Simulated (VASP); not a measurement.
MoTe₂: optical-spectrum calculation (part 3 of 4)

The same run, continued: MoTe₂ (6 atoms in the cell); Kohn-Sham DFT of a periodic cell, PBE, VASP PAW PBE potentials, recommended, no spin polarisation (VASP 6.6.1); cutoff 520 eV, 9×9×2 k-mesh, Gaussian smearing of 0.03 eV. The structure derives from an entry of the Crystallography Open Database.

Geometry of the input (Å; fractional positions):
```
3.4957  0.0000  0.0000
-1.7478  3.0273  0.0000
0.0000  0.0000  13.6948
Te 0.3333  0.6667  0.6172
Te 0.6667  0.3333  0.1172
Te 0.3333  0.6667  0.8828
Te 0.6667  0.3333  0.3828
Mo 0.3333  0.6667  0.2500
Mo 0.6667  0.3333  0.7500
```

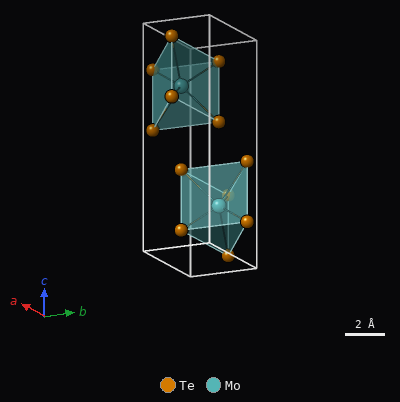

Fig. 1: The input geometry (polyhedral view of the cell of the calculation, seen at an oblique angle; polyhedra are completed across the faces of the cell). An atom can appear more than once, as a periodic image.

### Parts of OUTCAR, continued
```
    51.19242     0.82069     0.82069     0.81611     0.00000     0.00000     0.00000
    52.09053     0.82963     0.82963     0.82525     0.00000     0.00000     0.00000
    52.98865     0.83761     0.83761     0.83341     0.00000     0.00000     0.00000
    53.88676     0.84484     0.84484     0.84080     0.00000     0.00000     0.00000
    54.78487     0.85146     0.85146     0.84755     0.00000     0.00000    -0.00000
    55.68298     0.85755     0.85755     0.85377     0.00000     0.00000    -0.00000
    56.58110     0.86318     0.86318     0.85952     0.00000     0.00000    -0.00000
    57.47921     0.86843     0.86843     0.86487     0.00000     0.00000    -0.00000
    58.37732     0.87332     0.87332     0.86987     0.00000     0.00000    -0.00000
    59.27543     0.87791     0.87791     0.87455     0.00000     0.00000    -0.00000
    60.17355     0.88223     0.88223     0.87895     0.00000     0.00000    -0.00000
    61.07166     0.88631     0.88631     0.88310     0.00000     0.00000    -0.00000
    61.96977     0.89021     0.89021     0.88705     0.00000     0.00000    -0.00000
    62.86788     0.89369     0.89369     0.89075     0.00000     0.00000    -0.00000
    63.76600     0.89710     0.89710     0.89414     0.00000     0.00000    -0.00000
    64.66411     0.90040     0.90040     0.89751     0.00000     0.00000    -0.00000
    65.56222     0.90360     0.90360     0.90074     0.00000     0.00000    -0.00000
    66.46033     0.90638     0.90638     0.90384     0.00000     0.00000    -0.00000
    67.35845     0.90937     0.90937     0.90684     0.00000     0.00000    -0.00000
    68.25656     0.91167     0.91167     0.90902     0.00000     0.00000    -0.00000
    69.15467     0.91428     0.91428     0.91162     0.00000     0.00000    -0.00000
    70.05279     0.91635     0.91635     0.91402     0.00000     0.00000    -0.00000
    70.95090     0.91843     0.91843     0.91628     0.00000     0.00000    -0.00000
    71.84901     0.92039     0.92039     0.91833     0.00000     0.00000    -0.00000
    72.74712     0.92241     0.92241     0.92017     0.00000    -0.00000     0.00000
    73.64524     0.92456     0.92456     0.92227     0.00000     0.00000     0.00000
    74.54335     0.92666     0.92666     0.92449     0.00000     0.00000    -0.00000
    75.44146     0.92859     0.92859     0.92649     0.00000     0.00000    -0.00000
    76.33957     0.93043     0.93043     0.92838     0.00000     0.00000    -0.00000
    77.23769     0.93218     0.93218     0.93018     0.00000     0.00000    -0.00000
    78.13580     0.93386     0.93386     0.93190     0.00000     0.00000    -0.00000
    79.03391     0.93547     0.93547     0.93355     0.00000     0.00000    -0.00000
    79.93202     0.93701     0.93701     0.93514     0.00000     0.00000    -0.00000
    80.83014     0.93850     0.93850     0.93667     0.00000     0.00000    -0.00000
    81.72825     0.93994     0.93994     0.93814     0.00000     0.00000    -0.00000
    82.62636     0.94132     0.94132     0.93956     0.00000     0.00000    -0.00000
    83.52447     0.94265     0.94265     0.94092     0.00000     0.00000    -0.00000
    84.42259     0.94394     0.94394     0.94224     0.00000     0.00000    -0.00000
    85.32070     0.94518     0.94518     0.94352     0.00000     0.00000    -0.00000
    86.21881     0.94638     0.94638     0.94475     0.00000     0.00000    -0.00000
    87.11693     0.94753     0.94753     0.94594     0.00000     0.00000    -0.00000
    88.01504     0.94866     0.94866     0.94709     0.00000     0.00000    -0.00000
    88.91315     0.94974     0.94974     0.94821     0.00000     0.00000    -0.00000

  frequency dependent IMAGINARY DIELECTRIC FUNCTION (independent particle, no local field effects) current-current
     E(ev)      X         Y         Z        XY        YZ        ZX
  --------------------------------------------------------------------------------------------------------------
     0.00000    45.55817    45.55817    34.11243     0.00000     0.00000     0.00000
     0.89811     7.45427     7.45427     5.14392     0.00000     0.00000     0.00000
     1.79623    24.75570    24.75570    14.91016    -0.00000     0.00000     0.00000
     2.69434    22.98988    22.98988    10.18143    -0.00000     0.00000     0.00000
     3.59245    24.75966    24.75966    18.91122    -0.00000     0.00000     0.00000
     4.49056    14.15995    14.15995    14.87783     0.00000     0.00000     0.00000
     5.38868     7.25336     7.25336     7.11150    -0.00000     0.00000     0.00000
     6.28679     3.86884     3.86884    11.76475    -0.00000     0.00000     0.00000
     7.18490     4.10795     4.10795     9.54492    -0.00000     0.00000     0.00000
     8.08301     6.87983     6.87983     6.07599    -0.00000     0.00000     0.00000
     8.98113     4.77507     4.77507     4.55205    -0.00000     0.00000     0.00000
     9.87924     3.77056     3.77056     3.79711     0.00000     0.00000     0.00000
    10.77735     2.36664     2.36664     1.89523    -0.00000     0.00000     0.00000
    11.67546     2.08036     2.08036     1.95399    -0.00000     0.00000     0.00000
    12.57358     1.44212     1.44212     1.25793     0.00000     0.00000     0.00000
    13.47169     0.82655     0.82655     0.80335     0.00000     0.00000     0.00000
    14.36980     0.61256     0.61256     0.39886     0.00000    -0.00000     0.00000
    15.26791     0.26687     0.26687     0.28303     0.00000     0.00000    -0.00000
    16.16603     0.11584     0.11584     0.19121    -0.00000     0.00000    -0.00000
    17.06414     0.08606     0.08606     0.04634     0.00000     0.00000    -0.00000
    17.96225     0.03086     0.03086     0.03648    -0.00000    -0.00000    -0.00000
    18.86037     0.01298     0.01298     0.02332    -0.00000     0.00000    -0.00000
    19.75848     0.01029     0.01029     0.01163     0.00000     0.00000     0.00000
    20.65659     0.00702     0.00702     0.00867     0.00000     0.00000     0.00000
    21.55470     0.00554     0.00554     0.00739    -0.00000     0.00000     0.00000
    22.45282     0.00520     0.00520     0.00497     0.00000     0.00000     0.00000
    23.35093     0.00343     0.00343     0.00520     0.00000     0.00000     0.00000
    24.24904     0.00250     0.00250     0.00187    -0.00000     0.00000     0.00000
    25.14715     0.00171     0.00171     0.00160     0.00000     0.00000     0.00000
    26.04527     0.00167     0.00167     0.00155    -0.00000     0.00000     0.00000
    26.94338     0.00171     0.00171     0.00156    -0.00000     0.00000     0.00000
    27.84149     0.00182     0.00182     0.00164    -0.00000     0.00000     0.00000
    28.73960     0.00200     0.00200     0.00177    -0.00000     0.00000     0.00000
    29.63772     0.00228     0.00228     0.00200    -0.00000     0.00000     0.00000
    30.53583     0.00271     0.00271     0.00234    -0.00000     0.00000     0.00000
    31.43394     0.00340     0.00340     0.00288    -0.00000     0.00000     0.00000
    32.33205     0.00456     0.00456     0.00379    -0.00000     0.00000     0.00000
    33.23017     0.00677     0.00677     0.00547    -0.00000     0.00000     0.00000
    34.12828     0.01188     0.01188     0.00925    -0.00000     0.00000     0.00000
    35.02639     0.03088     0.03088     0.02244    -0.00000     0.00000     0.00000
    35.92451     0.47958     0.47958     0.38188     0.00000     0.00000     0.00000
    36.82262     0.85633     0.85633     0.66016    -0.00000     0.00000     0.00000
    37.72073     0.26047     0.26047     0.36138    -0.00000     0.00000     0.00000
    38.61884     0.19829     0.19829     0.29960    -0.00000     0.00000     0.00000
    39.51696     0.09505     0.09505     0.09554    -0.00000     0.00000     0.00000
    40.41507     0.05179     0.05179     0.04209    -0.00000     0.00000     0.00000
    41.31318     0.05867     0.05867     0.09179    -0.00000     0.00000     0.00000
    42.21129     0.08846     0.08846     0.10652    -0.00000     0.00000     0.00000
    43.10941     0.08743     0.08743     0.07001     0.00000     0.00000     0.00000
    44.00752     0.04057     0.04057     0.05289     0.00000     0.00000     0.00000
    44.90563     0.04105     0.04105     0.05407    -0.00000     0.00000     0.00000
    45.80374     0.02664     0.02664     0.03804    -0.00000     0.00000     0.00000
    46.70186     0.02068     0.02068     0.02575    -0.00000     0.00000    -0.00000
    47.59997     0.01644     0.01644     0.01090    -0.00000     0.00000     0.00000
    48.49808     0.00142     0.00142     0.00157    -0.00000     0.00000     0.00000
    49.39619     0.00073     0.00073     0.00073    -0.00000    -0.00000    -0.00000
    50.29431     0.00047     0.00047     0.00049    -0.00000    -0.00000    -0.00000
    51.19242     0.00036     0.00036     0.00036    -0.00000    -0.00000    -0.00000
    52.09053     0.00028     0.00028     0.00029    -0.00000    -0.00000    -0.00000
    52.98865     0.00023     0.00023     0.00023    -0.00000    -0.00000    -0.00000
    53.88676     0.00019     0.00019     0.00019    -0.00000    -0.00000    -0.00000
    54.78487     0.00016     0.00016     0.00016    -0.00000    -0.00000    -0.00000
    55.68298     0.00014     0.00014     0.00014    -0.00000    -0.00000    -0.00000
    56.58110     0.00012     0.00012     0.00012    -0.00000    -0.00000    -0.00000
    57.47921     0.00011     0.00011     0.00011    -0.00000    -0.00000    -0.00000
    58.37732     0.00009     0.00009     0.00009    -0.00000    -0.00000    -0.00000
    59.27543     0.00008     0.00008     0.00008    -0.00000    -0.00000    -0.00000
    60.17355     0.00008     0.00008     0.00007    -0.00000    -0.00000    -0.00000
    61.07166     0.00007     0.00007     0.00007    -0.00000    -0.00000    -0.00000
    61.96977     0.00017     0.00017     0.00009    -0.00000    -0.00000    -0.00000
    62.86788     0.00026     0.00026     0.00013    -0.00000    -0.00000    -0.00000
    63.76600     0.00011     0.00011     0.00013     0.00000    -0.00000    -0.00000
    64.66411     0.00009     0.00009     0.00009     0.00000    -0.00000    -0.00000
    65.56222     0.00015     0.00015     0.00008     0.00000    -0.00000    -0.00000
    66.46033     0.00029     0.00029     0.00024     0.00000    -0.00000    -0.00000
    67.35845     0.00046     0.00046     0.00049     0.00000    -0.00000    -0.00000
    68.25656     0.00041     0.00041     0.00049     0.00000    -0.00000    -0.00000
    69.15467     0.00052     0.00052     0.00049    -0.00000    -0.00000    -0.00000
    70.05279     0.00093     0.00093     0.00087     0.00000    -0.00000    -0.00000
    70.95090     0.00088     0.00088     0.00041     0.00000    -0.00000    -0.00000
    71.84901     0.00073     0.00073     0.00117     0.00000    -0.00000     0.00000
    72.74712     0.00022     0.00022     0.00028     0.00000    -0.00000    -0.00000
    73.64524     0.00011     0.00011     0.00025    -0.00000    -0.00000     0.00000
    74.54335     0.00003     0.00003     0.00003    -0.00000    -0.00000    -0.00000
    75.44146     0.00002     0.00002     0.00002     0.00000    -0.00000    -0.00000
    76.33957     0.00002     0.00002     0.00002     0.00000    -0.00000    -0.00000
    77.23769     0.00002     0.00002     0.00001     0.00000    -0.00000    -0.00000
    78.13580     0.00001     0.00001     0.00001     0.00000    -0.00000    -0.00000
    79.03391     0.00001     0.00001     0.00001     0.00000    -0.00000    -0.00000
    79.93202     0.00001     0.00001     0.00001     0.00000    -0.00000    -0.00000
    80.83014     0.00001     0.00001     0.00001     0.00000    -0.00000    -0.00000
    81.72825     0.00001     0.00001     0.00001     0.00000    -0.00000    -0.00000
    82.62636     0.00001     0.00001     0.00001     0.00000    -0.00000    -0.00000
    83.52447     0.00001     0.00001     0.00001     0.00000    -0.00000    -0.00000
    84.42259     0.00001     0.00001     0.00001     0.00000    -0.00000    -0.00000
    85.32070     0.00001     0.00001     0.00001     0.00000    -0.00000    -0.00000
    86.21881     0.00001     0.00001     0.00001     0.00000    -0.00000    -0.00000
    87.11693     0.00001     0.00001     0.00001     0.00000    -0.00000    -0.00000
    88.01504     0.00001     0.00001     0.00001     0.00000    -0.00000    -0.00000
    88.91315     0.00001     0.00001     0.00001     0.00000    -0.00000    -0.00000

  frequency dependent      REAL DIELECTRIC FUNCTION (independent particle, no local field effects) current-current
     E(ev)        X           Y           Z          XY          YZ          ZX
  --------------------------------------------------------------------------------------------------------------
     0.00000    21.26272    21.26272    16.21641     0.00000     0.00000     0.00000
     0.89811    25.65142    25.65142    18.35331     0.00000     0.00000     0.00000
     1.79623    16.93170    16.93170    15.86464    -0.00000     0.00000     0.00000
     2.69434     6.85246     6.85246    12.33090    -0.00000     0.00000     0.00000
     3.59245     1.28875     1.28875    12.98118     0.00000     0.00000     0.00000
     4.49056    -4.10317    -4.10317    -0.23226     0.00000     0.00000     0.00000
     5.38868    -6.17436    -6.17436    -2.45372    -0.00000     0.00000     0.00000
     6.28679    -3.25057    -3.25057    -2.84032    -0.00000     0.00000     0.00000
     7.18490    -0.02750    -0.02750    -3.17794     0.00000     0.00000     0.00000
     8.08301    -0.25833    -0.25833    -0.92413     0.00000     0.00000     0.00000
     8.98113    -2.75463    -2.75463    -3.91142     0.00000     0.00000     0.00000
     9.87924    -3.51255    -3.51255    -3.89087    -0.00000     0.00000     0.00000
    10.77735    -2.45458    -2.45458    -3.12047    -0.00000     0.00000     0.00000
    11.67546    -1.77487    -1.77487    -2.20930    -0.00000     0.00000     0.00000
    12.57358    -1.83021    -1.83021    -2.60175     0.00000    -0.00000     0.00000
    13.47169    -1.79298    -1.79298    -2.02973    -0.00000    -0.00000    -0.00000
    14.36980    -1.45118    -1.45118    -1.31167     0.00000     0.00000    -0.00000
    15.26791    -1.04259    -1.04259    -1.14449    -0.00000     0.00000    -0.00000
    16.16603    -0.71846    -0.71846    -0.78731     0.00000     0.00000    -0.00000
    17.06414    -0.45079    -0.45079    -0.53179    -0.00000    -0.00000    -0.00000
    17.96225    -0.26216    -0.26216    -0.30083    -0.00000     0.00000     0.00000
    18.86037    -0.08317    -0.08317    -0.13837    -0.00000    -0.00000     0.00000
    19.75848     0.05024     0.05024     0.00189    -0.00000    -0.00000     0.00000
    20.65659     0.16043     0.16043     0.11302    -0.00000    -0.00000     0.00000
    21.55470     0.25094     0.25094     0.20360    -0.00000    -0.00000     0.00000
    22.45282     0.32803     0.32803     0.28533    -0.00000    -0.00000    -0.00000
    23.35093     0.39479     0.39479     0.35438    -0.00000    -0.00000    -0.00000
    24.24904     0.45412     0.45412     0.41643    -0.00000    -0.00000    -0.00000
    25.14715     0.50763     0.50763     0.47193    -0.00000    -0.00000    -0.00000
    26.04527     0.55559     0.55559     0.52132    -0.00000    -0.00000    -0.00000
    26.94338     0.59937     0.59937     0.56618    -0.00000    -0.00000    -0.00000
    27.84149     0.64008     0.64008     0.60758    -0.00000    -0.00000    -0.00000
    28.73960     0.67876     0.67876     0.64652    -0.00000    -0.00000    -0.00000
    29.63772     0.71646     0.71646     0.68398    -0.00000    -0.00000    -0.00000
    30.53583     0.75452     0.75452     0.72110    -0.00000    -0.00000    -0.00000
    31.43394     0.79478     0.79478     0.75944    -0.00000    -0.00000    -0.00000
    32.33205     0.84034     0.84034     0.80143    -0.00000    -0.00000    -0.00000
    33.23017     0.89725     0.89725     0.85169    -0.00000    -0.00000    -0.00000
    34.12828     0.98052     0.98052     0.92124    -0.00000    -0.00000    -0.00000
    35.02639     1.14565     1.14565     1.04879    -0.00000    -0.00000    -0.00000
    35.92451     1.64783     1.64783     1.46747    -0.00000    -0.00000    -0.00000
    36.82262     0.30682     0.30682     0.70398    -0.00000    -0.00000    -0.00000
    37.72073     0.39832     0.39832     0.67267     0.00000    -0.00000    -0.00000
    38.61884     0.38905     0.38905     0.30726     0.00000    -0.00000    -0.00000
    39.51696     0.51901     0.51901     0.47005     0.00000    -0.00000    -0.00000
    40.41507     0.63223     0.63223     0.63128     0.00000    -0.00000    -0.00000
    41.31318     0.67156     0.67156     0.68043     0.00000    -0.00000    -0.00000
    42.21129     0.69851     0.69851     0.66708     0.00000    -0.00000    -0.00000
    43.10941     0.69361     0.69361     0.69053    -0.00000    -0.00000    -0.00000
    44.00752     0.70365     0.70365     0.70008     0.00000    -0.00000    -0.00000
    44.90563     0.73411     0.73411     0.73330     0.00000    -0.00000    -0.00000
    45.80374     0.74276     0.74276     0.74031     0.00000    -0.00000    -0.00000
    46.70186     0.74959     0.74959     0.74532     0.00000    -0.00000    -0.00000
    47.59997     0.76338     0.76338     0.76065     0.00000    -0.00000    -0.00000
    48.49808     0.78372     0.78372     0.77692     0.00000    -0.00000    -0.00000
    49.39619     0.79835     0.79835     0.79321     0.00000     0.00000    -0.00000
    50.29431     0.81056     0.81056     0.80571     0.00000     0.00000    -0.00000
    51.19242     0.82076     0.82076     0.81617     0.00000     0.00000    -0.00000
    52.09053     0.82969     0.82969     0.82531     0.00000    -0.00000    -0.00000
    52.98865     0.83767     0.83767     0.83347     0.00000    -0.00000    -0.00000
    53.88676     0.84490     0.84490     0.84086     0.00000    -0.00000    -0.00000
    54.78487     0.85151     0.85151     0.84761     0.00000    -0.00000    -0.00000
    55.68298     0.85760     0.85760     0.85382     0.00000    -0.00000    -0.00000
    56.58110     0.86323     0.86323     0.85957     0.00000    -0.00000    -0.00000
    57.47921     0.86848     0.86848     0.86492     0.00000    -0.00000    -0.00000
    58.37732     0.87337     0.87337     0.86992     0.00000    -0.00000    -0.00000
    59.27543     0.87796     0.87796     0.87460     0.00000    -0.00000    -0.00000
    60.17355     0.88227     0.88227     0.87900     0.00000    -0.00000    -0.00000
    61.07166     0.88636     0.88636     0.88315     0.00000    -0.00000    -0.00000
    61.96977     0.89025     0.89025     0.88709     0.00000    -0.00000    -0.00000
    62.86788     0.89374     0.89374     0.89080     0.00000    -0.00000    -0.00000
    63.76600     0.89714     0.89714     0.89418     0.00000    -0.00000    -0.00000
    64.66411     0.90044     0.90044     0.89755     0.00000    -0.00000    -0.00000
    65.56222     0.90364     0.90364     0.90078     0.00000    -0.00000    -0.00000
    66.46033     0.90642     0.90642     0.90387     0.00000    -0.00000    -0.00000
    67.35845     0.90941     0.90941     0.90688     0.00000    -0.00000    -0.00000
    68.25656     0.91170     0.91170     0.90905     0.00000    -0.00000    -0.00000
    69.15467     0.91432     0.91432     0.91165     0.00000    -0.00000    -0.00000
    70.05279     0.91638     0.91638     0.91405     0.00000    -0.00000    -0.00000
    70.95090     0.91846     0.91846     0.91631     0.00000    -0.00000    -0.00000
    71.84901     0.92042     0.92042     0.91836     0.00000    -0.00000    -0.00000
    72.74712     0.92244     0.92244     0.92020     0.00000     0.00000    -0.00000
    73.64524     0.92459     0.92459     0.92230     0.00000    -0.00000    -0.00000
    74.54335     0.92669     0.92669     0.92452     0.00000    -0.00000    -0.00000
    75.44146     0.92862     0.92862     0.92652     0.00000    -0.00000    -0.00000
    76.33957     0.93046     0.93046     0.92841     0.00000    -0.00000    -0.00000
    77.23769     0.93221     0.93221     0.93021     0.00000    -0.00000    -0.00000
    78.13580     0.93389     0.93389     0.93193     0.00000    -0.00000    -0.00000
    79.03391     0.93549     0.93549     0.93358     0.00000    -0.00000    -0.00000
    79.93202     0.93704     0.93704     0.93516     0.00000    -0.00000    -0.00000
    80.83014     0.93853     0.93853     0.93669     0.00000    -0.00000    -0.00000
    81.72825     0.93996     0.93996     0.93816     0.00000    -0.00000    -0.00000
    82.62636     0.94134     0.94134     0.93958     0.00000    -0.00000    -0.00000
    83.52447     0.94267     0.94267     0.94095     0.00000    -0.00000    -0.00000
    84.42259     0.94396     0.94396     0.94227     0.00000    -0.00000    -0.00000
    85.32070     0.94520     0.94520     0.94354     0.00000    -0.00000    -0.00000
    86.21881     0.94640     0.94640     0.94477     0.00000    -0.00000    -0.00000
    87.11693     0.94756     0.94756     0.94596     0.00000    -0.00000    -0.00000
    88.01504     0.94868     0.94868     0.94711     0.00000    -0.00000    -0.00000
    88.91315     0.94976     0.94976     0.94823     0.00000    -0.00000    -0.00000
```

The VASP run behind this (6 atoms in its input) took 3.3 min of wall time on 2 MPI ranks of Intel Xeon Platinum 8175M (Skylake/Cascade Lake). Command: `mpirun -np 2 vasp_std > vasp.out`. The host was shared with other jobs.
